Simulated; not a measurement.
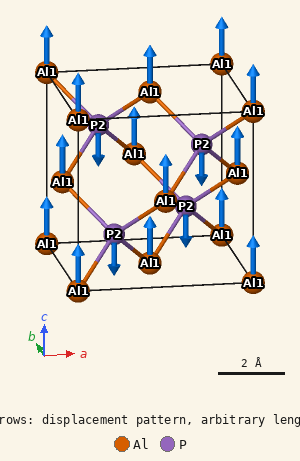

The lowest optical mode of solid AlP relaxed at 2 GPa, space group F-43m (No. 216), at the zone centre. The blue arrows are the displacements of the atoms (eigenvector over the root of the mass), of arbitrary overall length and sign. A ball-and-stick model of the conventional cell (4 times the calculation's cell), seen slightly off an axis. Lengths and directions refer to the drawn axes.

The calculation used an electronic-structure code, DFT PBEsol, scalar-relativistic, plane waves, PAW. Set-up: plane-wave cutoff 420 eV; k-point mesh 10 × 10 × 10; occupations fixed; target pressure 2 GPa; no spin polarisation.

Frequencies are those without the non-analytic (LO–TO) term.

Q: Is this crystal at a minimum with respect to the drawn distortion?

A: Yes: this softest mode has a real frequency, and so have all others here. That speaks for this wave vector alone: the rest of the zone isn't judged here. This is the T₂ mode (triply degenerate; one member of the set is drawn) at 446 cm⁻¹, the only optical level, infrared- and Raman-active by symmetry. The Al sublattice moves against the P sublattice, along c; the kinetic energy is shared as Al 53 %, P 47 %. Its infrared intensity is 24 (D/Å)²/amu for the set. The value is the transverse one; the longitudinal partner lies at 500 cm⁻¹.

Cost: the PBEsol phonon run behind this took 76 s of wall time on one thread of Intel Xeon at 2.5 GHz (Skylake/Cascade Lake), with a peak memory of 0.53 GiB. The command was `dft run input.yaml --threads 1 --pin off --max-ram 3072MiB --backend cpu --events-out ev --progress --plain --runs-dir out`. The host was shared with other jobs. The program was a development build.
